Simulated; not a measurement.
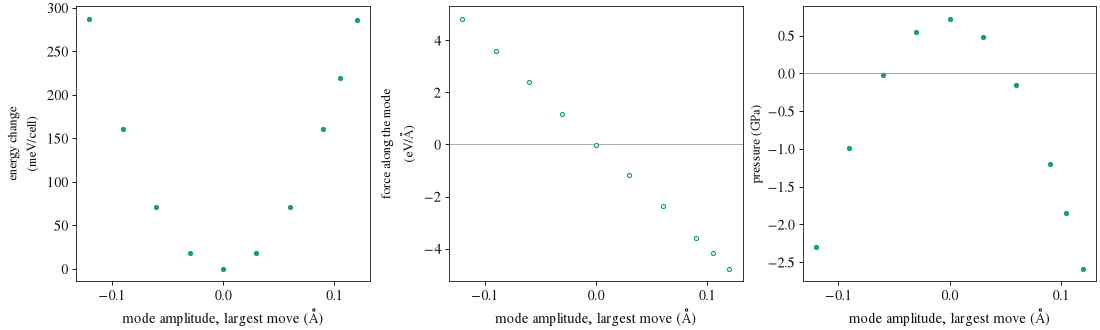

Plotted: energy change, force along the mode and pressure against mode amplitude for BN, space group R3m (No. 160).

Starting cell:
```yaml
crystal:
  lattice:
    - [1.25112, 0.72234, 3.37293]
    - [-1.25112, 0.72234, 3.37293]
    - [0.00000, -1.44467, 3.37293]
  atoms:
    - { symbol: B, position: [0.99967, 0.99967, 0.99967] }
    - { symbol: N, position: [0.33276, 0.33276, 0.33276] }
```

Displacement pattern for amplitude 1 (x, y, z for each atom, in the order of the cell):
```tsv
atom	x	y	z
B1	0.00	0.00	1.00
N2	0.00	0.00	-0.77
```

Method: a normal mode of the cell frozen into a crystal at growing amplitude, by plane-wave density functional theory with PAW datasets, free energies less that of the undisturbed cell, pressure positive in compression; scalar-relativistic. Level: PBEsol, no spin polarisation.

- wave cutoff: 420 eV
- k mesh: 12×12×12
- occupations: Gaussian
- smearing width: 0.05 eV
- k shift: (0, 0, 0) (mesh steps)
- start: as given

Is the starting structure at a minimum along this coordinate?

Yes: the energy rises on both sides of the starting structure, which is therefore a minimum along this path.

Read off the course of the force along the mode.

It falls from 4.83 eV/Å at mode amplitude −0.120 Å to −4.78 eV/Å at 0.120 Å, and changes sign near 0.000 Å.

How does the pressure vary with mode amplitude?

It goes from −2.300 GPa at mode amplitude −0.120 Å to −2.588 GPa at 0.120 Å, not monotonically, with a high of 0.722 GPa at 0.000 Å, and changes sign near −0.058 Å and 0.052 Å.

What does the calculation give for the harmonic force constant k (E = k x²/2 near the start)?

39.6 eV/Å².

What does the calculation give for the phonon wavenumber?

749 cm⁻¹.

Caveats: reference crystal is not relaxed.

Timing: 10 of the runs behind this (PBEsol single point; inputs of 2 atoms) needed 0.66 to 1 s of wall time each (median 0.67 s), on 2 threads of AMD EPYC 9R45 (Zen 5). Launch command: `dft run input.yaml --threads 2 --pin off --max-ram 5120MiB --backend cpu --events-out ev --progress --plain --runs-dir out`. The hosts were shared with other jobs. The program was a development build.
